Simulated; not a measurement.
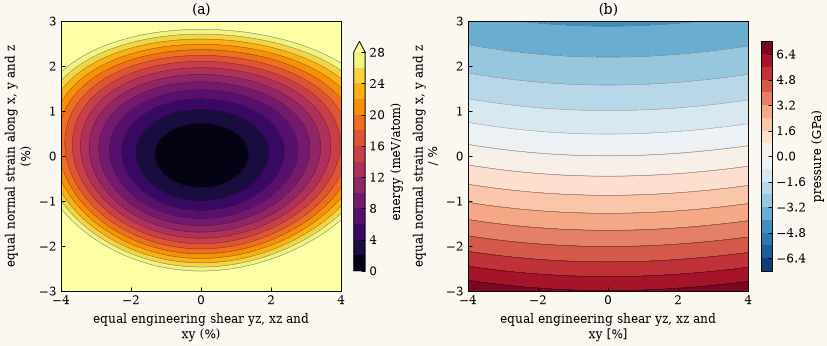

ZnCd₃S₄ (P-43m, No. 215; 8 atoms in the cell). The energy is mapped over two homogeneous strains (x, y and z along the cube axes). Coordinates scanned: (1) equal engineering shear yz, xz and xy; (2) equal normal strain along x, y and z. Nothing is relaxed (fractional coordinates fixed). The grid has 7 × 7 points. Points are written as (first, second). Energies are in meV/atom, from the lowest grid point. Level of theory: DFT PBE, scalar-relativistic, plane waves, PAW. Settings: cutoff 520 eV, k-mesh 6×6×6, gaussian smearing 0.05 eV, no spin polarisation.

Panel (a) is the energy; panel (b) is the computed pressure, in GPa.

Drawn: filled contours, one colour for all values above the top of the scale. Between grid points the surface is interpolated.

How does the pressure vary over the map, and what is it at the lowest grid point?

Answer. It runs from −4.1 GPa at (0.00 %, 3 %) to 7.0 GPa at (−4.00 %, −3 %). At the lowest grid point, (0.00 %, 0 %), it is 0.0 GPa.

The run behind this (8 atoms in its input) needed 30 min on 2 threads of Arm Neoverse N1. Command: `dft run input.yaml --threads 2 --pin off --max-ram 4096MiB --backend cpu --events-out ev --progress --plain --runs-dir out`. The host was shared, and the program was a development build.
